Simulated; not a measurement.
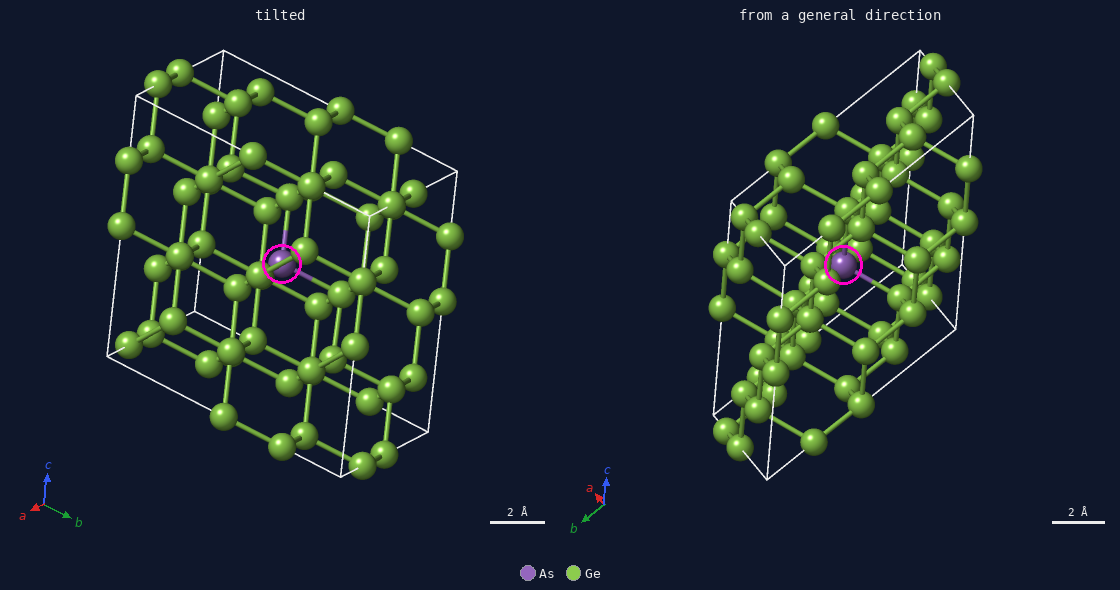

Ball-and-stick drawing of the structure, looking slightly off an axis and from a general direction. The wireframe shows the supercell. The host is Ge, in a cell of 32 sites, and the cell is neutral. A ring marks the defect's site.

What kind of defect was put in?

Answer. Arsenic on a germanium site (a substitutional impurity). It is bonded to four Ge in a tetrahedral arrangement at about 2.5 Å.

The atoms were relaxed in the host's cell with DFT PBE, scalar-relativistic, plane waves, PAW.

Time and hardware: the PBE relaxation behind this took 61 s of wall time on 4 threads of virtual AMD Turin (Zen 5). Shared machine; development build.
